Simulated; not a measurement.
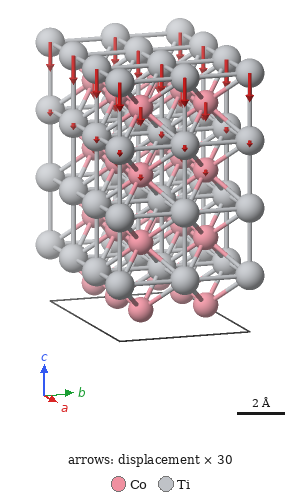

This is a constrained relaxation of a slab of composition TiCo. The starting structure is drawn; red arrows show the displacements, magnified 30 times.

A ball-and-stick model of the 3 × 2 repeat of the cell, outlined in the plane, without the vacuum, seen slightly off an axis.

The slab is the (1 0 0) face of TiCo. The run lets the atoms move in a fixed cell, from this start: the (1 0 0) slab of TiCo, cut from the database cell, not relaxed. 4 atoms are held fixed.

Level of theory: Kohn-Sham DFT of a periodic cell, PBE, PseudoDojo stringent.

The input:
```yaml
crystal:
  lattice:
    - [2.98611099, 0.0, 0.0]
    - [0.0, 2.98611099, 0.0]
    - [0.0, 0.0, 25.451388465]
  atoms:
    - { symbol: Co, position: [0.5, 0.5, 0.2946794046], spin: 2.0 }
    - { symbol: Ti, position: [0.0, 0.0, 0.3533424319], spin: 1.0 }
    - { symbol: Co, position: [0.5, 0.5, 0.4120054591], spin: 2.0 }
    - { symbol: Ti, position: [0.0, 0.0, 0.4706684864], spin: 1.0 }
    - { symbol: Co, position: [0.5, 0.5, 0.5293315136], spin: 2.0 }
    - { symbol: Ti, position: [0.0, 0.0, 0.5879945409], spin: 1.0 }
    - { symbol: Co, position: [0.5, 0.5, 0.6466575681], spin: 2.0 }
    - { symbol: Ti, position: [0.0, 0.0, 0.7053205954], spin: 1.0 }
hamiltonian:
  xc: pbe
  pseudopotentials: { kind: nc, accuracy: stringent }
magnetization:
  spin_polarized: true
kpoints:
  mp_grid: { grid: [9, 9, 1] }
scf:
  occupations: { method: fermi_dirac, width: 0.05 }
output:
  forces: true
  eigenvalues: true
relax:
  f_tol: 0.02
  max_steps: 40
  constraints: [{ sites: [0, 1, 2, 3] }]
efield:
  axis: 3
  dipole_correction: true
  ramp_width: 0.04
```

Launched with:
```bash
dft run input.yaml --threads 4 --pin off --max-ram 11264MiB --backend cpu --events-out ev --progress --plain --runs-dir out
```

Question: Describe the change and its energy.

Answer: A Ti atom moves most: 0.043 Å along the normal (−c). By element the largest moves are Ti 0.043 Å, Co 0.028 Å. The cell doesn't change. Among the contacts that change: Ti–Ti 2.986 → 2.953 Å, Co–Ti 2.586 → 2.576 Å, Ti–Ti 2.986 → 2.976 Å. Over 2 geometry steps the energy falls by 2.6 meV per cell of the calculation. The largest force component left free by the constraints goes from 0.12 to 0.015 eV/Å. The program noted that the starting moments weren't kept. The run took 4.3 min on 4 threads of Arm Neoverse V2 (shared host), peak memory 3.5 GiB.

Limits of the set-up: only the magnetic order of this start and cell was tried (total moment 4.2 μB per cell).
